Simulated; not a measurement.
This input was run:

```
crystal:
  lattice:
    - [5.6636222226, 0.0, 0.0]
    - [0.0, 5.6636222226, 0.0]
    - [0.0, 0.0, 5.6636222226]
  atoms:
    - { symbol: Hf, position: [0.6800073574, 0.8199926426, 0.1800073574] }
    - { symbol: Hf, position: [0.8199926426, 0.1800073574, 0.6800073574] }
    - { symbol: Hf, position: [0.1800073574, 0.6800073574, 0.8199926426] }
    - { symbol: Hf, position: [0.3199926426, 0.3199926426, 0.3199926426] }
    - { symbol: S, position: [0.9178865649, 0.4178865649, 0.0821134351] }
    - { symbol: S, position: [0.0821134351, 0.9178865649, 0.4178865649] }
    - { symbol: S, position: [0.4178865649, 0.0821134351, 0.9178865649] }
    - { symbol: S, position: [0.5821134351, 0.5821134351, 0.5821134351] }
    - { symbol: O, position: [0.4049097886, 0.5950902114, 0.0950902114] }
    - { symbol: O, position: [0.5950902114, 0.0950902114, 0.4049097886] }
    - { symbol: O, position: [0.9049097886, 0.9049097886, 0.9049097886] }
    - { symbol: O, position: [0.0950902114, 0.4049097886, 0.5950902114] }
kpoints:
  mp_grid: { grid: [6, 6, 6] }
  band_path:
    path:
      - [0.0, 0.0, 0.0]
      - [0.0, 0.5, 0.0]
      - [0.5, 0.5, 0.0]
      - [0.5, 0.5, 0.5]
      - [0.5, 0.0, 0.0]
    npoints: 1
hamiltonian:
  xc: r2scan
  dispersion: rvv10
scf:
  occupations: { method: fermi_dirac, width: 0.03 }
  n_extra_bands: 7
output:
  forces: true
  stress: true
  eigenvalues: true
```

Launched with:
```bash
dft run input.yaml --threads 4 --pin off --max-ram 4608MiB --backend cpu --events-out ev --progress --plain --runs-dir out
```

What does the calculation give for the electronic structure?

There is a gap; over the k points computed it is 3.30 eV (indirect; the smallest direct gap is 4.02 eV). The upper group of valence states starts about 6.0 eV under the valence-band top, with a gap beneath it; it holds about 48 electrons a cell.

Spin-orbit coupling is left out, which matters for Hf.

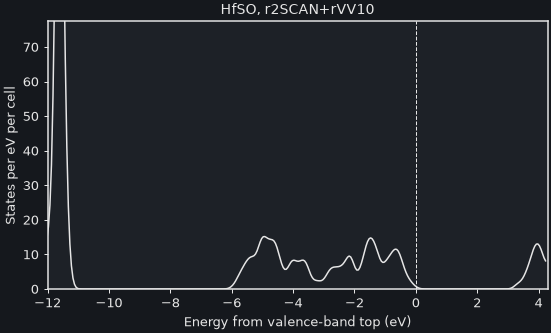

Density of states. Energies are counted from the top of the valence band. The curve is built from the levels of the k mesh with Gaussians 0.3 eV wide, which also blur the band edges.

Run time: the r2SCAN+rVV10 single point behind this (12 atoms in its input) needed 36 s of wall time on 4 threads of Arm Neoverse V1, with a peak memory of 1.3 GiB. The host was shared, so the time is rough. The program was a development build.
